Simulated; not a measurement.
# Molecular dynamics of WC (part 2 of 2)

WC (16 atoms in the cell); DFT PBEsol, scalar-relativistic, plane waves, PAW, PAW set soft_1, no spin polarisation; cutoff 420 eV, 2×2×2 k-mesh, Fermi–Dirac smearing of 0.24 eV. The structure derives from an entry of the Crystallography Open Database. It belongs to a series of runs on one base structure; here: dynamics from the start.

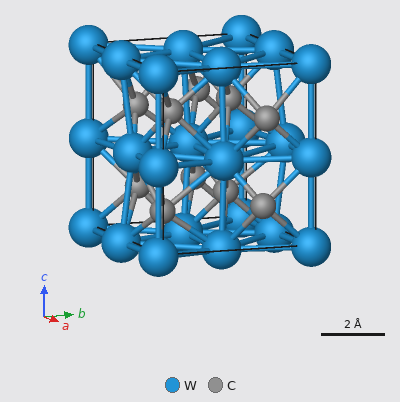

Fig. 1: The geometry at step 121 of the log (ball-and-stick view of the cell of the calculation, seen slightly off an axis).

### Output, continued
```
md step   105: t =    78.75 fs  T =  2745.7 K  F+E_penalty+E_count = -84026.70600039 eV  E_kin = 5.678587 eV  (5 SCF iters)
md step   106: t =    79.50 fs  T =  2975.6 K  F+E_penalty+E_count = -84026.94159923 eV  E_kin = 6.153963 eV  (5 SCF iters)
md step   107: t =    80.25 fs  T =  3094.7 K  F+E_penalty+E_count = -84027.21106571 eV  E_kin = 6.400373 eV  (5 SCF iters)
md step   108: t =    81.00 fs  T =  3246.8 K  F+E_penalty+E_count = -84027.51497473 eV  E_kin = 6.714984 eV  (5 SCF iters)
md step   109: t =    81.75 fs  T =  3131.0 K  F+E_penalty+E_count = -84027.82874083 eV  E_kin = 6.475483 eV  (5 SCF iters)
md step   110: t =    82.50 fs  T =  3184.8 K  F+E_penalty+E_count = -84028.14883945 eV  E_kin = 6.586762 eV  (6 SCF iters)
md step   111: t =    83.25 fs  T =  3496.3 K  F+E_penalty+E_count = -84028.47930319 eV  E_kin = 7.230842 eV  (5 SCF iters)
md step   112: t =    84.00 fs  T =  3769.8 K  F+E_penalty+E_count = -84028.77947674 eV  E_kin = 7.796643 eV  (5 SCF iters)
md step   113: t =    84.75 fs  T =  3837.6 K  F+E_penalty+E_count = -84029.05345589 eV  E_kin = 7.936866 eV  (5 SCF iters)
md step   114: t =    85.50 fs  T =  4215.3 K  F+E_penalty+E_count = -84029.30093692 eV  E_kin = 8.717872 eV  (5 SCF iters)
md step   115: t =    86.25 fs  T =  4188.4 K  F+E_penalty+E_count = -84029.50351383 eV  E_kin = 8.662208 eV  (5 SCF iters)
md step   116: t =    87.00 fs  T =  4143.1 K  F+E_penalty+E_count = -84029.66161185 eV  E_kin = 8.568521 eV  (5 SCF iters)
md step   117: t =    87.75 fs  T =  3974.2 K  F+E_penalty+E_count = -84029.77921670 eV  E_kin = 8.219309 eV  (5 SCF iters)
md step   118: t =    88.50 fs  T =  4168.1 K  F+E_penalty+E_count = -84029.85510901 eV  E_kin = 8.620308 eV  (5 SCF iters)
md step   119: t =    89.25 fs  T =  4262.6 K  F+E_penalty+E_count = -84029.88026090 eV  E_kin = 8.815829 eV  (5 SCF iters)
md step   120: t =    90.00 fs  T =  4172.1 K  F+E_penalty+E_count = -84029.87058218 eV  E_kin = 8.628491 eV  (7 SCF iters)
md step   121: t =    90.75 fs  T =  4295.2 K  F+E_penalty+E_count = -84029.84091346 eV  E_kin = 8.883141 eV  (5 SCF iters)
md step   122: t =    91.50 fs  T =  4385.3 K  F+E_penalty+E_count = -84029.78275605 eV  E_kin = 9.069495 eV  (5 SCF iters)
md step   123: t =    92.25 fs  T =  4153.2 K  F+E_penalty+E_count = -84029.69892228 eV  E_kin = 8.589544 eV  (5 SCF iters)
md step   124: t =    93.00 fs  T =  3906.4 K  F+E_penalty+E_count = -84029.59420706 eV  E_kin = 8.079123 eV  (5 SCF iters)
md step   125: t =    93.75 fs  T =  3946.6 K  F+E_penalty+E_count = -84029.47127928 eV  E_kin = 8.162259 eV  (5 SCF iters)
md step   126: t =    94.50 fs  T =  4012.5 K  F+E_penalty+E_count = -84029.34301092 eV  E_kin = 8.298498 eV  (5 SCF iters)
md step   127: t =    95.25 fs  T =  3891.6 K  F+E_penalty+E_count = -84029.21741315 eV  E_kin = 8.048498 eV  (5 SCF iters)
md step   128: t =    96.00 fs  T =  3999.3 K  F+E_penalty+
SCF 190 converged in 5 iterations: F = -84027.007875 eV  dr2 = 7.21e-9
md step   189: t =   141.75 fs  T =  2508.8 K  F+E_penalty+E_count = -84027.00787484 eV  E_kin = 5.188665 eV  (5 SCF iters)
iter 1 solved again at ethr=1.16e-5 eV; its pass at ethr=3.10e-3 eV (dr2=1.67e-2 eV) is discarded
SCF iter   1: F=—  HF=-84027.087969 eV  |F-HF|=—  |Δ(HF+E_count)|=         —  Δρ=2.39e-3  dr2=1.52e-2  ethr=1.16e-5  ⟨swp⟩=2.0  Hψ=3355  notcnv=0
preconditioner: auto → Kerker (q_TF=auto, 2.606 Å⁻¹)  [metal: Δε(μ)=0.077 eV  Ē_g=7.972 eV  σ=0.240 eV  W_gap=0.08  n_scr=52 (ndim 8)  ℏωp=24.1 eV  f_vac=0.000  D(μ)=6.39/eV (n_scr^D=48)]
SCF iter   2: F=—  HF=-84027.084922 eV  |F-HF|=—  |Δ(HF+E_count)|=   3.05e-3  Δρ=1.40e-3  dr2=5.61e-3  ethr=1.05e-5  ⟨swp⟩=1.0  Hψ=760  notcnv=0
SCF iter   3: F=—  HF=-84027.083127 eV  |F-HF|=—  |Δ(HF+E_count)|=   1.79e-3  Δρ=1.71e-4  dr2=5.55e-5  ethr=3.89e-6  ⟨swp⟩=2.0  Hψ=1067  notcnv=0
SCF iter   4: F=—  HF=-84027.083100 eV  |F-HF|=—  |Δ(HF+E_count)|=   2.77e-5  Δρ=2.95e-5  dr2=2.35e-6  ethr=3.85e-8  ⟨swp⟩=2.0  Hψ=1075  notcnv=0
SCF iter   5: F=—  HF=-84027.083102 eV  |F-HF|=—  |Δ(HF+E_count)|=   2.29e-6  Δρ=7.86e-6  dr2=1.92e-7  ethr=1.63e-9  ⟨swp⟩=2.0  Hψ=1095  notcnv=0
SCF iter   6: F=-84027.083102 eV  HF=-84027.083102 eV  |F-HF|=6.87e-9  |Δ(HF+E_count)|=   2.76e-8  Δρ=1.87e-6  dr2=1.30e-8  ethr=1.11e-11  ⟨swp⟩=4.0  Hψ=2308  notcnv=0
SCF 191 converged in 6 iterations: F = -84027.083102 eV  dr2 = 1.30e-8
md step   190: t =   142.50 fs  T =  2517.6 K  F+E_penalty+E_count = -84027.08310194 eV  E_kin = 5.206769 eV  (6 SCF iters)
```

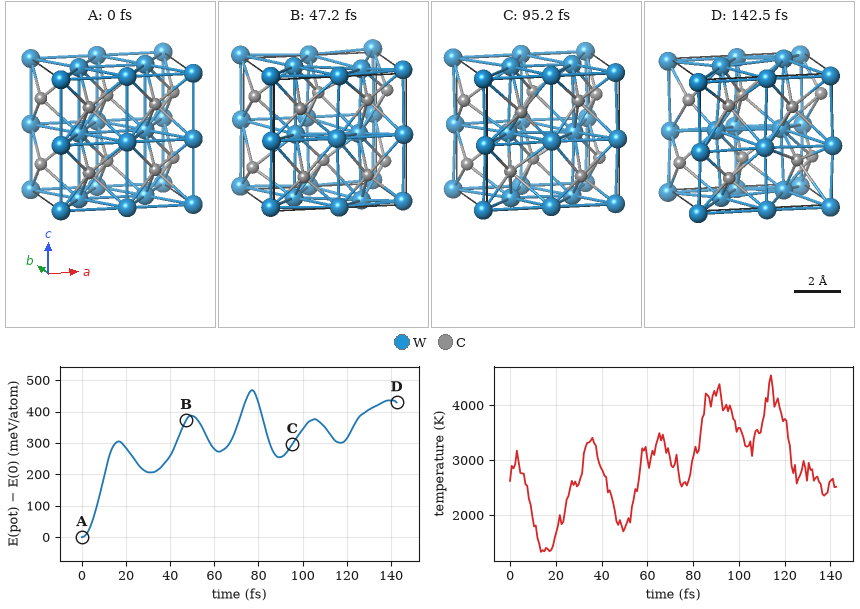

Fig. 2: Frames of the molecular dynamics (ball-and-stick, simulation cell, seen slightly off an axis) above the curves, on which the letters mark them. The trajectory kept here has 191 frames over 142.5 fs. The temperature starts at 2625 K, ranges from 1332 to 4546 K and averages 3333 K over the second half. The potential energy ends 429.2 meV/atom above its first value. With the common drift removed, the root-mean-square displacement is 0.27 Å, and C14 has moved furthest (0.49 Å).

```
SCF converged after 6 iterations
Free energy (F): -84027.083102 eV
Harris-Foulkes:  -84027.083102 eV  (|F-HF|=6.87e-9)
Internal energy: -84025.860020 eV  (E = F + TS)
E sigma→0 (E₀):  -84026.471561 eV
Entropy (-TS):   -1.223082 eV (-76.443 meV/atom)
Fermi energy:    17.729711 eV
--- Per-component energies (eV) ---
  E_band       = -897.097448
  E_kinetic    = 4018.886614
  E_local      = -5897.516262  (includes V_loc(G=0)·N_el)
  E_nonlocal   = 3.904579
  E_hartree    = 2319.520359
  E_xc         = -2487.103909
  E_vxc        = -2293.602683  (∫ρ·V_xc dr)
  E_paw        = -68371.267713  (= ΣΔE_a)
  E_vpaw       = -1367.811344  (= ΣTr[D̂ρ^β])
  E_aug_tail   = 0.001321  (compensation charges beyond the density's cutoff)
  E_ewald      = -13614.228674
  E_core_change = 1.943666  (= ΣΔE_core)
  E_smearing   = -1.223082  (= −TS)
  E_closure    = 0.000000  (closes the sum)
  Σ components = -84027.083102   (vs F -84027.083102, Δ=0.00e0)
--- Forces (eV/Å), atoms counted from 1 ---
  atom   1  W      0.19457211    -0.00844589    -2.86021074
  atom   2  C     -0.26414367    -2.42080966    -1.99456932
  atom   3  W     -1.41304546    -0.71366601     2.21931592
  atom   4  C     -2.00885328    -0.03552373    -0.89346311
  atom   5  W      2.94555965    -0.78069023    -0.69281802
  atom   6  C      0.60533746    -0.27299310    -0.45124677
  atom   7  W     -0.33933537    -0.36571629     4.61273128
  atom   8  C     -1.71826335     1.16194884    -1.09642435
  atom   9  W      1.49619527     1.34497305    -0.82689620
  atom  10  C     -0.38991431     0.92145399    -1.06040121
  atom  11  W     -4.24653675    -0.42102026    -2.89119871
  atom  12  C      5.10859340     2.70510185     3.81863886
  atom  13  W      0.11856597    -2.33714462    -1.55873768
  atom  14  C      1.31308796     2.40525945    -4.53150317
  atom  15  W     -1.29053988    -0.68512266     6.66980418
  atom  16  C     -0.11125102    -0.49761727     1.53698134
  max |Σ_I F_I| component: 2.87e-5 eV/Å
--- MD trajectory: 190 steps, t = 0.0 → 142.5 fs ---
  final state: T = 2517.6 K   F+E_penalty+E_count = -84027.08310194 eV   E_kin = 5.206769 eV
```

### Trajectory as extended XYZ (Å, eV, eV/Å), 6 of the 191 frames kept, from step=0 to step=190
```
16
Lattice="-3.0378 -5.2616 0.0000 4.5567 -2.6308 0.0000 0.0000 0.0000 5.9303" Properties=species:S:1:pos:R:3:forces:R:3 step=0 time_fs=0.0 energy=-84033.95011 temperature=2625.0
W     0.0000   -5.2616    0.0000    0.0474  -0.0274   0.0000
C     1.5189   -4.3847    1.4826   -0.0474   0.0274   0.0000
W     0.0000   -5.2616    2.9652    0.0474  -0.0274   0.0000
C     1.5189   -4.3847    4.4478   -0.0474   0.0274   0.0000
W    -1.5189   -2.6308    0.0000    0.0474  -0.0274   0.0000
C     0.0000   -1.7539    1.4826   -0.0474   0.0274   0.0000
W    -1.5189   -2.6308    2.9652    0.0474  -0.0274   0.0000
C     0.0000   -1.7539    4.4478   -0.0474   0.0274   0.0000
W     1.5189   -2.6308    0.0000    0.0474  -0.0274   0.0000
C     3.0378   -1.7539    1.4826   -0.0474   0.0274   0.0000
W     1.5189   -2.6308    2.9652    0.0474  -0.0274   0.0000
C     3.0378   -1.7539    4.4478   -0.0474   0.0274   0.0000
W     0.0000    0.0000    0.0000    0.0474  -0.0274   0.0000
C    -1.5189   -4.3847    1.4826   -0.0474   0.0274   0.0000
W     0.0000    0.0000    2.9652    0.0474  -0.0274   0.0000
C    -1.5189   -4.3847    4.4478   -0.0474   0.0274   0.0000
16
Lattice="-3.0378 -5.2616 0.0000 4.5567 -2.6308 0.0000 0.0000 0.0000 5.9303" Properties=species:S:1:pos:R:3:forces:R:3 step=38 time_fs=28.5 energy=-84030.56656 temperature=2613.3
W    -0.0340   -5.3497   -0.1756    0.0407   1.0695   1.6061
C     1.6562   -4.2574    1.3295   -1.1499  -1.6707   1.1513
W    -0.0953   -5.1983    2.8582    1.1980  -1.3396   0.4740
C     1.5309   -4.4017    4.3694   -0.6796  -0.1215   0.4080
W    -1.5768   -2.6167   -0.0268    0.9342  -0.7459   0.7889
C     0.0934   -1.8429    1.3567   -1.2811   0.9783   0.8995
W    -1.4403   -2.5891    3.0602   -1.6110   0.8973  -4.4114
C    -0.0777   -2.0754    4.4604    1.8088   2.8820   0.2482
W     1.4851   -2.6686    0.0334    0.5335   1.0949  -2.2951
C     2.9607   -1.5751    1.3685    0.7458  -1.6502  -0.0260
W     1.4653   -2.7901    2.9241    0.7459   2.4348   0.1546
C     2.8943   -1.6771    4.1732    0.7915  -0.5847   1.5490
W     0.0680    0.0688    0.0317   -0.8416  -0.4870  -0.0526
C    -1.5826   -4.4436    1.5517   -0.0343   0.7814  -1.2753
W     0.0352   -0.0189    3.0715   -1.2513   0.5056  -2.2213
C    -1.6110   -4.1544    4.2234    0.0504  -4.0441   3.0021
16
Lattice="-3.0378 -5.2616 0.0000 4.5567 -2.6308 0.0000 0.0000 0.0000 5.9303" Properties=species:S:1:pos:R:3:forces:R:3 step=76 time_fs=57.0 energy=-84028.93059 temperature=2905.6
W    -0.0735   -5.4425   -0.3173    1.1687   3.4430   4.3632
C     1.1353   -4.3819    1.3895    3.0696   1.0663  -1.9390
W    -0.1086   -5.2365    2.6902    0.3563  -1.8637   2.7919
C     1.4525   -4.3189    4.3834    0.1335  -0.3218  -0.4088
W    -1.5277   -2.5027   -0.0482   -1.6766  -0.9612  -1.2558
C    -0.2861   -1.7037    1.3022    2.7941   0.5385   1.8061
W    -1.3402   -2.6273    3.0206   -2.1397   1.1794  -0.9874
C    -0.1532   -1.3293    4.4441    0.2430  -4.1960   0.6043
W     1.3438   -2.6319   -0.0445    1.0966  -0.4109  -0.4865
C     3.0268   -1.7576    1.3789   -0.7956  -0.1626   0.5371
W     1.4470   -2.8258    2.7957    0.7906   1.8363   1.2501
C     2.9348   -1.7951    4.5267    0.5584  -1.4385  -2.4071
W     0.0952    0.0892    0.0704   -2.2577  -0.4344  -1.3289
C    -1.4693   -4.3187    1.3541   -0.7123  -0.1237   0.7316
W     0.0599    0.1172    3.0454   -1.8814  -0.1066  -2.8770
C    -1.4341   -4.5182    4.3445   -0.7476   1.9557  -0.3938
16
Lattice="-3.0378 -5.2616 0.0000 4.5567 -2.6308 0.0000 0.0000 0.0000 5.9303" Properties=species:S:1:pos:R:3:forces:R:3 step=114 time_fs=85.5 energy=-84029.30094 temperature=4215.3
W    -0.0222   -5.2952   -0.2573    0.0262   0.3040   1.0421
C     1.7073   -4.1824    1.1608   -2.5097  -1.5649   2.7580
W    -0.0353   -5.3368    2.6637    0.1050   1.7616   2.7178
C     1.3251   -4.3548    4.3411    1.4638  -0.4799  -0.5445
W    -1.5489   -2.3700   -0.0895    1.2616  -3.0118  -1.8825
C     0.2179   -1.6914    1.5217   -2.9342   0.8740  -1.4069
W    -1.3289   -2.6628    2.8660   -2.1937   1.1046  -0.5724
C     0.0612   -1.9096    4.3167   -1.4849   1.6643  -0.5083
W     1.2613   -2.6620   -0.1070    4.0453   1.7699  -1.4207
C     3.0590   -1.7092    1.4083    0.0168  -0.3004  -1.1818
W     1.4494   -2.7484    2.7721    2.7299   0.9107   1.6233
C     3.0803   -1.9012    4.1984   -0.9768   1.9258   0.7269
W     0.0691    0.2225   -0.0599   -1.3397  -2.3727  -2.0704
C    -1.6980   -4.2408    1.2531    2.6491   0.6508   1.2729
W     0.0025    0.1953    2.8474    1.3478  -2.7286  -0.3227
C    -1.3044   -4.2996    4.2721   -2.2064  -0.5075  -0.2306
16
Lattice="-3.0378 -5.2616 0.0000 4.5567 -2.6308 0.0000 0.0000 0.0000 5.9303" Properties=species:S:1:pos:R:3:forces:R:3 step=152 time_fs=114.0 energy=-84028.94633 temperature=4546.0
W    -0.0107   -5.1559   -0.0277   -0.4473  -0.8367  -4.3040
C     1.5090   -4.5870    1.3370    0.3034   2.4891   0.4347
W     0.0664   -5.4014    2.7070   -0.9120   3.6743   0.6522
C     1.4720   -4.3775    4.2033    0.0246   0.5253   0.5306
W    -1.6029   -2.4809   -0.1436    1.2576   0.7252  -3.3829
C    -0.0111   -1.5399    1.2342    0.0561  -1.6119  -0.2090
W    -1.3624   -2.6815    2.6017   -1.7164   2.8618   4.8291
C    -0.1465   -1.4408    4.3654    1.1014  -2.2425  -1.0200
W     1.2685   -2.6940   -0.1530    2.2090   1.6597  -0.5986
C     2.9780   -1.7415    1.2383    0.3119  -0.3932  -0.2535
W     1.5543   -2.7383    2.7871    0.1760   1.2946  -0.6396
C     3.2405   -1.5983    3.9784   -0.8299  -2.5257   2.5783
W     0.0057    0.2321   -0.3000   -0.2454  -1.6513   0.6936
C    -1.3549   -4.0438    1.1813   -0.9478  -4.2757   0.3618
W     0.0418    0.0213    2.6126   -0.2247   0.7197   2.1583
C    -1.4583   -4.2145    4.4781   -0.1166  -0.4126  -1.8311
16
Lattice="-3.0378 -5.2616 0.0000 4.5567 -2.6308 0.0000 0.0000 0.0000 5.9303" Properties=species:S:1:pos:R:3:forces:R:3 step=190 time_fs=142.5 energy=-84027.08310 temperature=2517.6
W    -0.0656   -5.2201    0.0207    0.1946  -0.0084  -2.8602
C     1.5368   -4.2166    1.4022   -0.2641  -2.4208  -1.9946
W     0.1954   -5.3018    2.7565   -1.4130  -0.7137   2.2193
C     1.7313   -4.3873    4.1996   -2.0089  -0.0355  -0.8935
W    -1.6700   -2.5825   -0.3094    2.9456  -0.7807  -0.6928
C    -0.1763   -1.6965    1.0381    0.6053  -0.2730  -0.4512
W    -1.4383   -2.6799    2.4633   -0.3393  -0.3657   4.6127
C     0.1023   -1.9459    4.2464   -1.7183   1.1619  -1.0964
W     1.3703   -2.7267   -0.1790    1.4962   1.3450  -0.8269
C     3.0691   -1.8197    1.2894   -0.3899   0.9215  -1.0604
W     1.6425   -2.6849    2.8300   -4.2465  -0.4210  -2.8912
C     2.8673   -2.1870    4.1069    5.1086   2.7051   3.8186
W    -0.0718    0.1350   -0.3330    0.1186  -2.3371  -1.5587
C    -1.4136   -4.7291    1.6267    1.3131   2.4053  -4.5315
W     0.0155   -0.0960    2.4043   -1.2905  -0.6851   6.6698
C    -1.4604   -4.3639    4.0819   -0.1113  -0.4976   1.5370
```

This output came from the following input.

### The input
```yaml
crystal:
  lattice:
    - [-3.037776, -5.261582, 0.0]
    - [4.556664, -2.630791, 0.0]
    - [0.0, 0.0, 5.930342]
  atoms:
    - { symbol: W, position: [0.75, 0.5, 0.0] }
    - { symbol: C, position: [0.5, 0.6666667, 0.25] }
    - { symbol: W, position: [0.75, 0.5, 0.5] }
    - { symbol: C, position: [0.5, 0.6666667, 0.75] }
    - { symbol: W, position: [0.5, 0.0, 0.0] }
    - { symbol: C, position: [0.25, 0.1666667, 0.25] }
    - { symbol: W, position: [0.5, 0.0, 0.5] }
    - { symbol: C, position: [0.25, 0.1666667, 0.75] }
    - { symbol: W, position: [0.25, 0.5, 0.0] }
    - { symbol: C, position: [0.0, 0.6666667, 0.25] }
    - { symbol: W, position: [0.25, 0.5, 0.5] }
    - { symbol: C, position: [0.0, 0.6666667, 0.75] }
    - { symbol: W, position: [0.0, 0.0, 0.0] }
    - { symbol: C, position: [0.75, 0.1666667, 0.25] }
    - { symbol: W, position: [0.0, 0.0, 0.5] }
    - { symbol: C, position: [0.75, 0.1666667, 0.75] }
basis:
  ecutwfc: 420.0
kpoints:
  mp_grid: { grid: [2, 2, 2] }
hamiltonian:
  xc: pbesol
  pseudopotentials: { kind: paw, paw: { folder: soft_1 } }
scf:
  occupations: { method: fermi_dirac, width: 0.24 }
  lower_state_search: "off"
md:
  timestep: 0.75
  n_steps: 190
  ensemble: nvt_langevin
  temperature: 2800.0
  initial_velocities: maxwell_boltzmann
  seed: 595515
  friction: 0.02
```

Command:
```bash
dft run input.yaml --threads 1 --pin off --max-ram 3072MiB --backend cpu --events-out ev --progress --plain --runs-dir out
```

### Summary

| quantity | value |
| --- | --- |
| outcome | finished |
| mean temperature over the second half | 3333 K |
| trajectory | 190 steps, 142.5 fs |
| ensemble | nvt_langevin |
| temperature in the input | 2800.0 K |
| time step | 0.75 fs |
| space group of the start (tolerance 0.01 Å) | P-6m2 (187) |
| electrons treated | 144 |
| potential energy (free energy of the electrons) (last step) | −84027.0831 eV |
| Fermi energy (last step) | 17.730 eV |
| largest force (length of the vector) (last step) | 6.928 eV/Å |
| hardware | 1 thread of Arm Neoverse V1, 24 GiB of memory available, shared host |
| wall time | 21 min |
| peak memory | 0.61 GiB |

### Remarks

The program warns: the PAW datasets were made with another functional. Spin–orbit coupling is left out, which matters for W. The k-point mesh may be coarse for a cell of this size, so the results may not be converged. So short a trajectory is not equilibrated. The logged temperature at the start can lie below the typed one, since it is counted over all degrees of freedom.
